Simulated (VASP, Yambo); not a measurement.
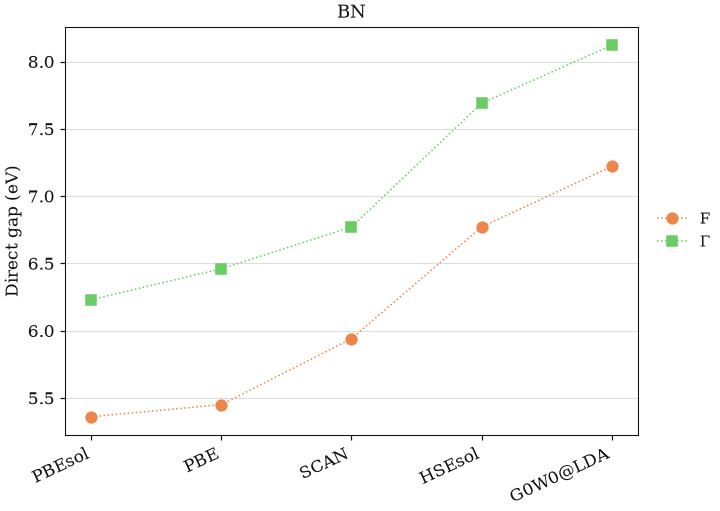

Direct gap at each named k point, by several methods on one cell of BN, space group R3m, 2 atoms in the primitive cell; a = 2.502 Å, c = 10.119 Å (hexagonal axes). All runs are without spin-orbit coupling and carry no moments. In reduced coordinates of the cell that was run, F is (0.5, 0.5, 0). The cell is at 4 GPa in PBE. The smallest gap is indirect or lies off these points.

| method | program | F (eV) | Γ (eV) |
| --- | --- | --- | --- |
| PBEsol | VASP | 5.36 | 6.23 |
| PBE | VASP | 5.45 | 6.46 |
| SCAN | VASP | 5.94 | 6.77 |
| HSEsol | VASP | 6.77 | 7.69 |
| G0W0@LDA | Yambo | 7.22 | 8.12 |

One method is left out: G0W0@PBEsol. Predict its row. It was run as: PBEsol, PseudoDojo 0.4.1 SR PBEsol standard, 6×6×6 k mesh, 1143 eV cutoff, fixed occupations (Yambo 5.3.0), G0W0 with frequency dependence of W plasmon pole, bands in the response 154, bands in the self-energy 154, cutoff of the response matrix 12 Ry and cutoff of exchange and Vxc 84 Ry.

It starts from PBEsol, whose row gives 5.36 eV at F in another program. G0W0@PBEsol gives 7.23 eV at F and 7.94 eV at Γ, which is +1.87 eV from PBEsol at F.

How do the methods rank at F?

From low to high: PBEsol 5.36, PBE 5.45, SCAN 5.94, HSEsol 6.77, G0W0@LDA 7.22, G0W0@PBEsol 7.23 eV. Too close to rank are G0W0@LDA against G0W0@PBEsol (different potentials).

Settings. PBEsol: VASP PAW PBE potentials, release 64 (N, B), 12×12×12 k mesh, 520 eV cutoff, Fermi-Dirac smearing of 0.05 eV (VASP). PBE: VASP PAW PBE potentials, release 64 (N, B), 12×12×12 k mesh, 520 eV cutoff, Gaussian smearing of 0.023 eV (VASP 6.6.1). SCAN: VASP PAW PBE potentials, release 64 (N, B), 12×12×12 k mesh, 520 eV cutoff, Fermi-Dirac smearing of 0.05 eV (VASP 6.6.1). HSEsol: VASP PAW PBE potentials, release 64 (N, B), 6×6×6 k mesh, 520 eV cutoff, Fermi-Dirac smearing of 0.05 eV (VASP 6.6.1). G0W0@LDA: LDA, PseudoDojo 0.4.1 SR LDA standard, 6×6×6 k mesh, 1143 eV cutoff, fixed occupations (Yambo 5.3.0), G0W0 with frequency dependence of W plasmon pole, bands in the response 154, bands in the self-energy 154, cutoff of the response matrix 12 Ry and cutoff of exchange and Vxc 84 Ry.

These are six of the 36 methods that were run on this cell. Runs that lie over 0.07 eV from the median of the programs for their method weren't drawn. The runs come from different programs and meshes, which adds differences of its own. The usual form of BN is layered hexagonal. PBEsol, SCAN and HSEsol: the PAW data sets were made with another functional. LDA, GGA and most meta-GGA functionals understate gaps. G0W0@LDA and G0W0@PBEsol: the k mesh is coarse, so the values aren't converged. HSEsol: the k mesh is coarse, so the values aren't converged, least of all with exact exchange. Over all k points computed the smallest gap is 4.12 eV in PBEsol, 4.28 eV in PBE (mesh alone), 4.69 eV in SCAN, 5.42 eV in HSEsol, 5.87 eV in G0W0@LDA (mesh alone) and 5.87 eV in G0W0@PBEsol (mesh alone). The GW values are at finite bands, cutoffs and mesh, short of the basis limit.

Wall times: Yambo (2 runs), 31 to 35 min each on one thread. They ran on various AMD EPYC and Intel Xeon processors. Each time covers all that its run computed. The hosts were shared with other jobs. The ground-state runs before Yambo's aren't counted.
